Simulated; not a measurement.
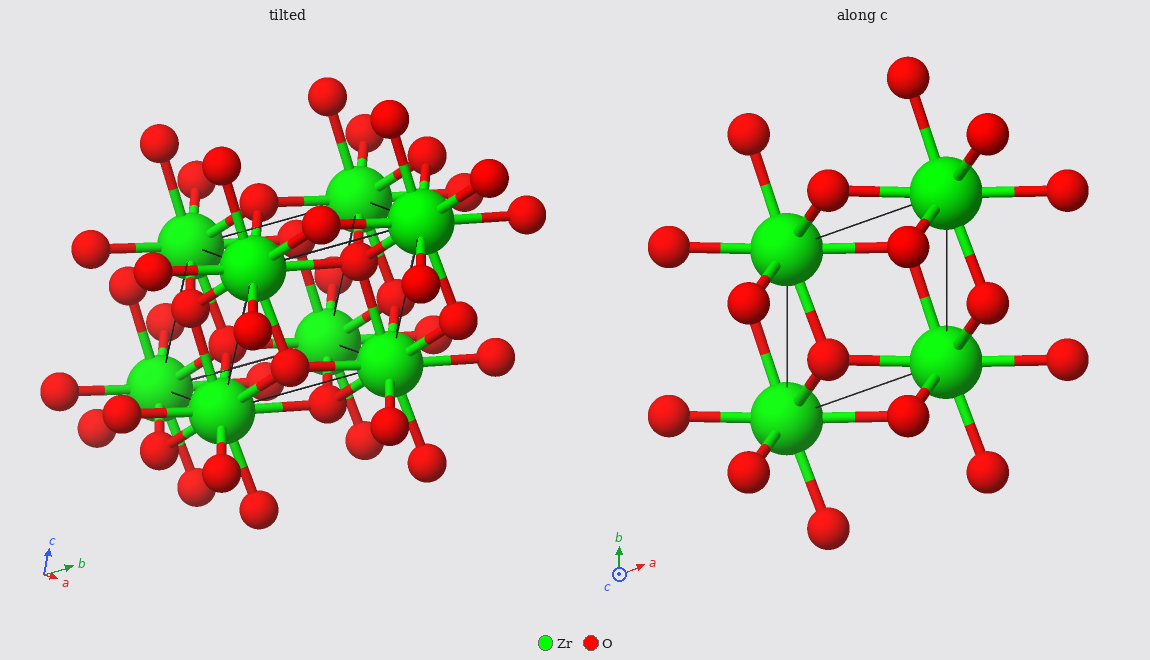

The crystal in a ball-and-stick representation, seen slightly off an axis and along the c axis. Atoms at the boundary of the simulation cell (the box) are drawn once for each face, edge or corner they touch. Some atoms of the next cells are drawn as well.

Full input:
```yaml
crystal:
  lattice:
    - [0.0, 2.5447179886, 2.5447179886]
    - [2.5447179886, 0.0, 2.5447179886]
    - [2.5447179886, 2.5447179886, 0.0]
  atoms:
    - { symbol: Zr, position: [-0.002984348, -0.002984348, -0.002984348] }
    - { symbol: O, position: [0.2585080686, 0.2585080686, 0.2585080686] }
    - { symbol: O, position: [0.7585080686, 0.7585080686, 0.7585080686] }
basis:
  ecutwfc: 500
kpoints:
  mp_grid: { grid: [8, 8, 8] }
hamiltonian:
  xc: r2scan
scf:
  occupations: { method: gaussian, width: 0.05 }
output:
  forces: true
  stress: true
  eigenvalues: true
```
Run as:
```sh
dft run input.yaml --threads 2 --pin off --max-ram 5120MiB --backend cpu --events-out ev --progress --plain --runs-dir out
```

Results below were computed with DFT r2SCAN, scalar-relativistic, plane waves, PAW; the settings were a cutoff energy of 500 eV, k-grid 8×8×8, Gaussian smearing of 0.05 eV, no spin polarisation.

> Is the electronic structure metallic or gapped?

An insulator at this level, with a gap of 3.99 eV on the k-mesh (the true edges may lie between mesh points, so the gap can be somewhat smaller).

> Which way would the volume go on relaxing?

The computed pressure is 1.1 GPa (compressed: it would expand).

Starting structure: a structure as deposited in the Crystallography Open Database. The cell was then strained or its atoms displaced on purpose. A calculation with the program used it as input.

The r2SCAN single point behind this (3 atoms in its input) needed 8.5 s (wall time) on 2 threads of Intel Xeon at 2.5 GHz (Skylake/Cascade Lake), with a peak memory of 0.46 GiB. The host was shared, so the time is rough. The program was a development build.
